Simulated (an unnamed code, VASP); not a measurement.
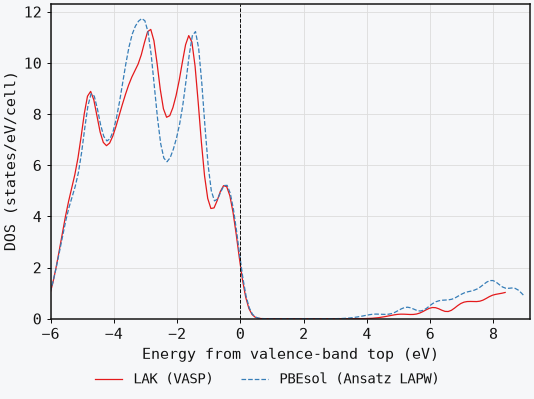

Total densities of states of rutile-type ZnF₂, space group P4_2/mnm (No. 136), 6 atoms in the cell (a = 4.705 Å, c = 3.134 Å (tetragonal axes)), by two methods on the same cell. The DOS curves are built from the levels of the k mesh with Gaussians 0.55 eV wide, which also blur the band edges; ripples of that width can come from the mesh. Each is counted from its own valence-band top.

How do the methods compare?

Answer. LAK (VASP) gives a gap of 4.26 eV and PBEsol (unnamed-code LAPW) gives a gap of 3.43 eV. No single filled peak stands out in both curves.

Settings. LAK (VASP): VASP PAW PBE potentials, release 64 (Zn, F), no spin polarisation, no spin-orbit coupling, 6×6×9 k mesh, 520 eV cutoff, Fermi-Dirac smearing of 0.05 eV (VASP). PBEsol (unnamed-code LAPW): all-electron LAPW, no spin polarisation, no spin-orbit coupling, 6×6×9 k mesh, Fermi-Dirac smearing of 0.05 eV (unnamed code).

Gaps are the smallest over all k points computed. The two runs differ in program as well. LDA, GGA and most meta-GGA functionals understate gaps. LAK (VASP): the PAW data sets were made with another functional.

How long it took:

|  | VASP | unnamed code |
| --- | --- | --- |
| wall time | not given | 30 s |
| run on | 1 core | 4 threads |
| processor | Intel Xeon 6975P-C (Granite Rapids) | Arm Neoverse V1 |
| launch command | `mpirun -np 1 vasp_std > vasp.out` | `dft run input.yaml --threads 4 --pin off --max-ram 12288MiB --backend cpu --events-out ev --progress --plain --runs-dir out` |

Each time is that of a single run on a shared host, so it is rough. A time includes anything else that the run computed. The unnamed code was a development build. These times show the scale of the cost.
